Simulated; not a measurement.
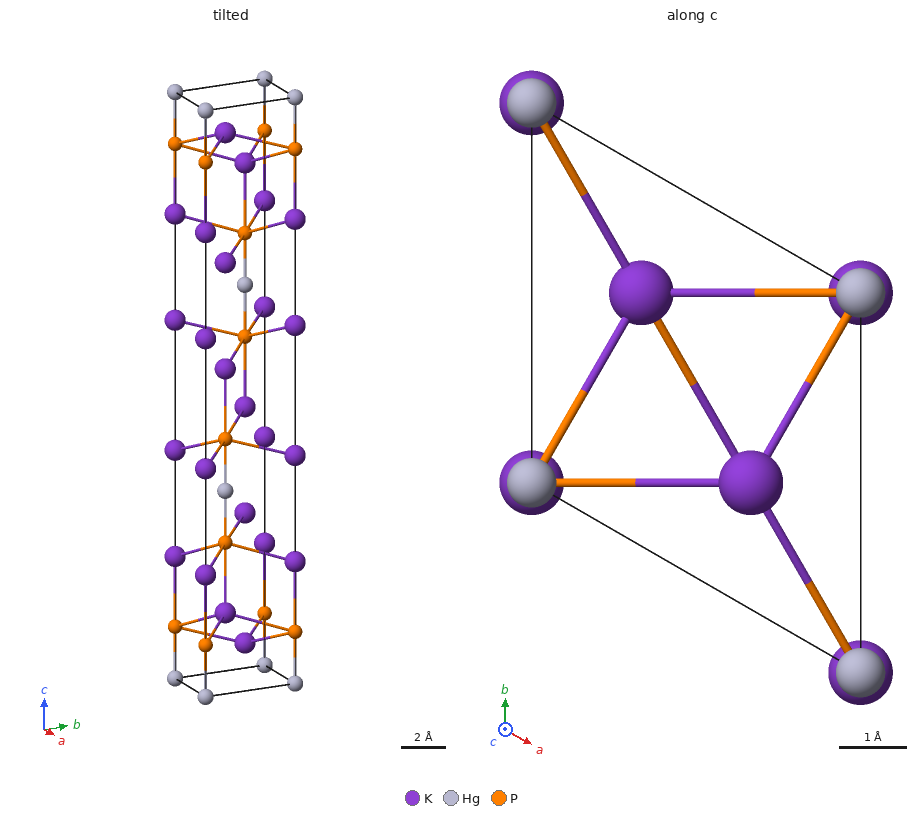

Drawn in the ball-and-stick manner and seen slightly off an axis and along the c axis. One conventional unit cell is framed, with atoms on its boundary repeated. Cell: a = 5.70 Å, b = 5.70 Å, c = 27.11 Å, α = 90.00°, β = 90.00°, γ = 120.00°.

About the cell: it is a structure as deposited in the Crystallography Open Database, scaled to 101.4 % of the listed volume, and it is unrelaxed. The program was used for an electronic-structure calculation on it.

Q: State composition, symmetry and coordination.

A: Its composition is K$_{4}$HgP$_{2}$. Its lattice is rhombohedral (trigonal R), its space group R-3m (No. 166). Cell content 12 K, 3 Hg, 6 P; Z = 3. The Hg atoms are each bonded to two P in a linear arrangement at about 2.4 Å. The P atoms are each bonded to seven K and one Hg in a distorted cubic arrangement (about 3.2 to 3.4 Å to K, 2.4 Å to Hg). K takes two kinds of site: 6c with three P at about 3.4 Å; 6c with four P in a distorted tetrahedral arrangement at about 3.2 to 3.4 Å. With all bonds counted the structure is a three-dimensional framework. Leaving out the bonds to K, what remains is separate HgP2 groups.

All computed values are from the program, DFT, PAW plane waves, PBE. Settings: 420 eV cutoff, k-points about 0.26 Å⁻¹ apart, Fermi-Dirac smearing of 0.015 eV, no spin polarisation.

Q: What does the calculation say: metal or gapped?

A: A semiconductor at this level, with a gap of 0.99 eV on the k-mesh.

Q: What charge does Bader's analysis assign to each element?

A: K +0.74 e; Hg -0.36 e; P -1.29 e.

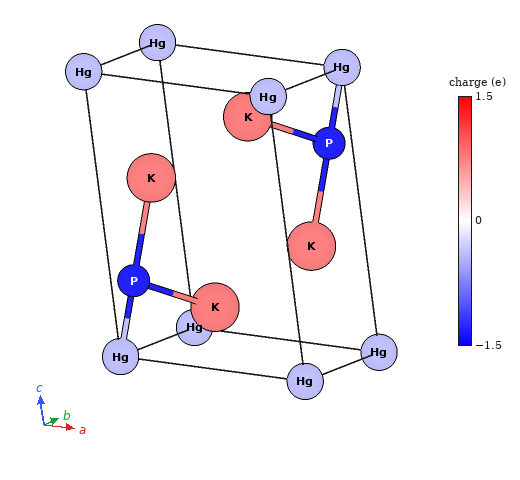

The atoms coloured by those charges. The run's cell of 7 atoms is drawn, so axes and origin can differ from the first picture.

Q: Does the calculation find this structure at rest?

A: No. The largest force is 0.16 eV/Å, on P. The pressure is 0.3 GPa, so the cell would expand. The stress isn't hydrostatic: its largest component is 0.7 GPa in size.

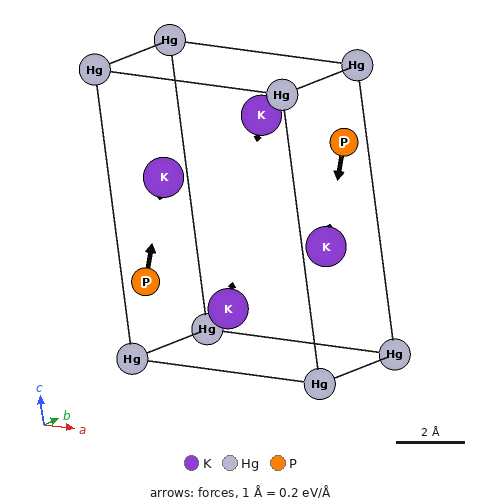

The forces as arrows. The run's cell of 7 atoms is drawn, so axes and origin can differ from the first picture.

Run time: the run behind this (7 atoms in its input) took 1.7 min (wall time) on one thread (processor not recorded). The program was a development build.
